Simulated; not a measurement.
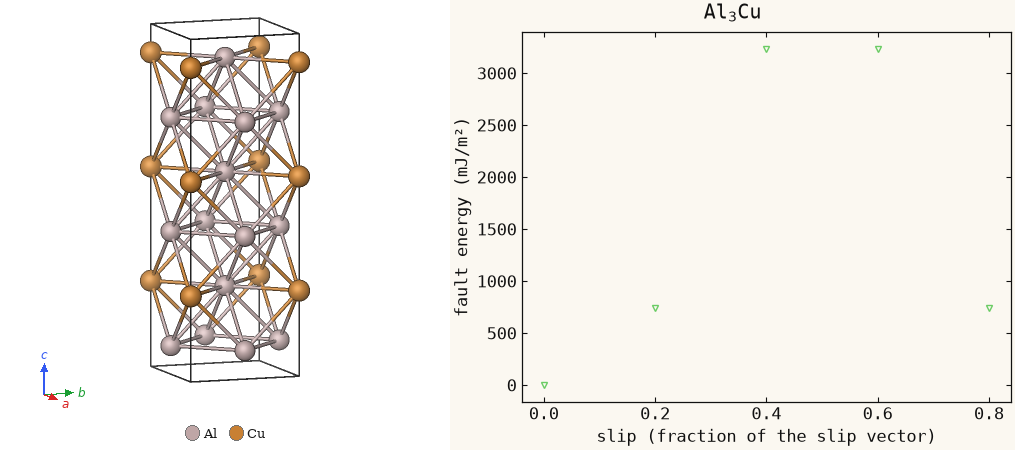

The plot gives the computed fault energy against slip for Al₃Cu, space group Pm-3m (No. 221). The cell is drawn beside the plot.

Structure:
```yaml
crystal:
  lattice:
    - [0.00000, -3.89235, 0.00000]
    - [0.00000, 0.00000, -3.89235]
    - [11.67706, 0.00000, 0.00000]
  atoms:
    - { symbol: Al, position: [0.50000, 0.50000, 0.24998] }
    - { symbol: Al, position: [0.50000, 0.50000, 0.58332] }
    - { symbol: Al, position: [0.50000, 0.50000, 0.91665] }
    - { symbol: Al, position: [0.00000, 0.50000, 0.08332] }
    - { symbol: Al, position: [0.00000, 0.50000, 0.41665] }
    - { symbol: Al, position: [0.00000, 0.50000, 0.74998] }
    - { symbol: Al, position: [0.50000, 0.00000, 0.08332] }
    - { symbol: Al, position: [0.50000, 0.00000, 0.41665] }
    - { symbol: Al, position: [0.50000, 0.00000, 0.74998] }
    - { symbol: Cu, position: [0.00000, 0.00000, 0.91665] }
    - { symbol: Cu, position: [0.00000, 0.00000, 0.24998] }
    - { symbol: Cu, position: [0.00000, 0.00000, 0.58332] }
```

Method: rigid slide of a crystal across a plane by tilting cell vector c, one fault a cell, unrelaxed, by plane-wave density functional theory with PAW datasets, free energies less that of the undisturbed cell; scalar-relativistic. Level: PBEsol, no spin polarisation.

- wave cutoff: 420 eV
- k mesh: 12×12×4
- occupations: Gaussian
- smearing width: 0.15 eV
- k shift: (0, 0, 0) (mesh steps)
- start: relaxed
- height of the cut: 0 (fraction of cell vector c)
- slip vector: (1, 0) (multiples of cell vectors a and b)

The points at slip 0.6 and 0.8 follow from computed ones by symmetry.

The point at slip 0.1 is left out of the plot. What does the calculation give there?

| slip (fraction of the slip vector) | fault energy (mJ/m²) |
| --- | --- |
| 0.1 | 157.6 |

Timing: 4 of the runs behind this (PBEsol single point; inputs of 12 atoms) needed 34 to 89 s of wall time each, on 2 threads of Arm Neoverse V2. Launch command: `dft run input.yaml --threads 2 --pin off --max-ram 5120MiB --backend cpu --events-out ev --progress --plain --runs-dir out`. The hosts were shared, so the times are rough. The program was a development build.
